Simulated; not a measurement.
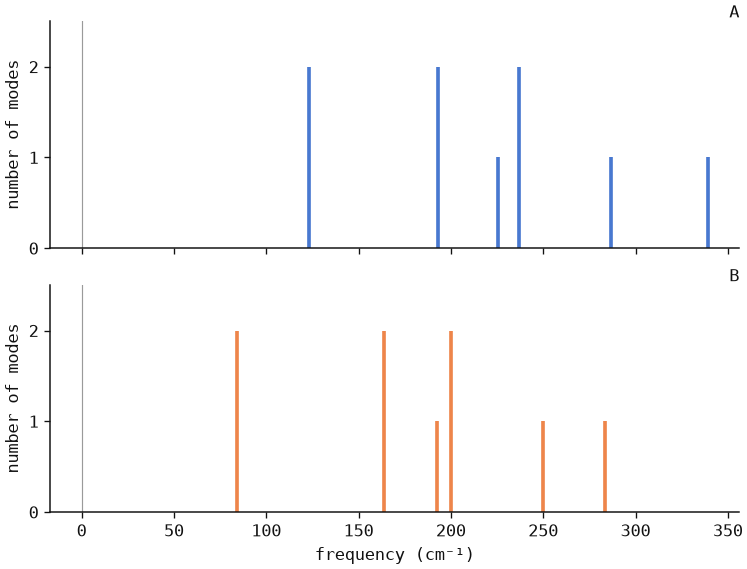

The figure compares two calculations of the zone-centre optical phonon frequencies (the three acoustic modes are left out). The first is for Al₃Cu, space group P4/mmm (No. 123).

Cell as given: a = 2.779 Å, b = 2.779 Å, c = 7.549 Å, α = 90.00°, β = 90.00°, γ = 90.00°; 4 atoms.

Calculation: harmonic phonon frequencies at the zone centre with atoms at rest in the given cell, without the long-range term of polar modes, the three translations left out, imaginary frequencies are negative; plane waves with PAW datasets, Γ-centred k mesh. Level: LDA, no spin polarisation.

- wave cutoff: 420 eV
- k mesh: 16×16×6
- occupations: Fermi–Dirac
- smearing width: 0.15 eV
- volume relative to the relaxed cell: 1.02
- phonon method: linear response

In the second, the cell is compressed by 8.3 % in volume, to 13.37 Å³/atom, with its shape relaxed.

Which of A and B is the second calculation, and what did the change do?

A. The highest mode rises from 283.5 to 339.2 cm⁻¹ (+20 %) and the lowest optical mode rises from 83.9 to 123.1 cm⁻¹ (+47 %). The shift of the highest mode amounts to a Grüneisen parameter of 2.08.

For both, limits of the calculation: metal sensitive to the k mesh.

Time and hardware: of two timed runs behind this (LDA phonon), the shorter took 3.9 min of wall time and the longer 4.1 min, on one thread of AMD EPYC (Zen 3). Launch command: `dft run input.yaml --threads 1 --pin off --max-ram 3072MiB --backend cpu --events-out ev --progress --plain --runs-dir out`. The hosts were shared, so the times are rough. The program was a development build.
